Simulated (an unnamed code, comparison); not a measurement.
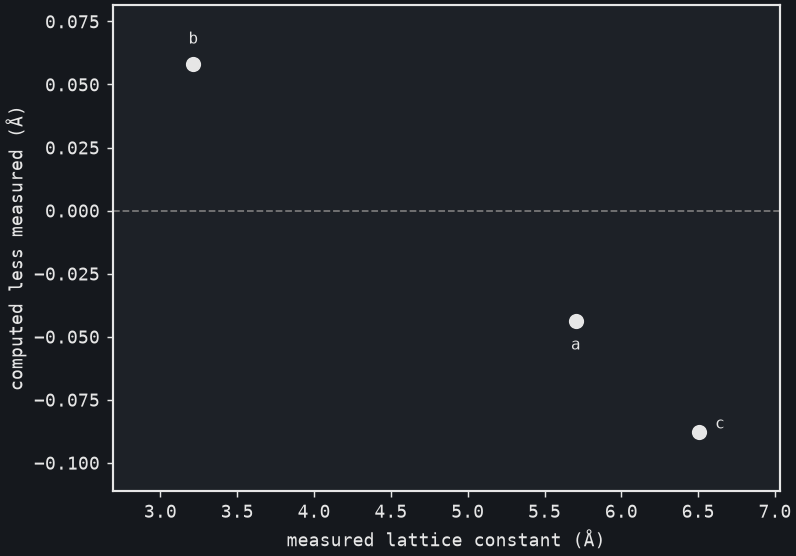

Plotted: comparison of calculated and measured values of the lattice constant for RhGe (orthorhombic MnP-type), space group Pnma (No. 62). The deviations are plotted against the measured values.

Calculation (unnamed code): density functional and related methods for the ideal system with static nuclei, beside a published experiment.

- method: PBEsol
- wave cutoff: 420 eV
- k mesh: 6x12x6

The measurement: single crystal X-ray diffraction; bulk crystal.

> How well does the calculation follow the measurement?

The mean deviation, computed less measured, is −0.024 Å and the mean absolute deviation 0.063 Å.

> Which value is missed most?

The largest miss is that of c: 6.416 computed against 6.504 Å measured.

Caveats: about the measurement of a: measurement temperature not stated; flux-grown crystal; same cell edge in the same Pnma setting; measured at an unstated temperature, computed with static nuclei; about the measurement of b: measurement temperature not stated; flux-grown crystal; same cell edge in the same Pnma setting; measured at an unstated temperature, computed with static nuclei; about the measurement of c: measurement temperature not stated; flux-grown crystal; same cell edge in the same Pnma setting; measured at an unstated temperature, computed with static nuclei.

Notes kept with the whole set of runs made for this paper; some concern runs or levels that aren't shown here:
- The levels differ in their occupations: smearing of 0.1 eV for LDA; smearing of 0.15 eV for PBEsol.
- Plain PBE (with or without D3, U or spin-orbit coupling) is not among the levels shown.
- r2SCAN is not among the levels shown.

The computed values:

```
value  computed lattice constant (Å)  measured
    a                          5.660     5.704
    b                          3.273     3.215
    c                          6.416     6.504
```

Wall times with 8 atoms in the input, where recorded: LDA single point, 8.4 s; PBEsol cell relaxation, 3.8 min; LDA cell relaxation, 4.1 min; PBEsol elastic-constant run, 41 min. They ran on 4 threads of Intel Xeon at 2.5 GHz (Skylake/Cascade Lake). Launch command: `dft run input.yaml --threads 4 --pin off --max-ram 10240MiB --backend cpu --events-out ev --progress --plain --runs-dir out`. The times give a sense of scale, and aren't a controlled comparison. The hosts were shared, so the times are rough. The unnamed code was a development build.
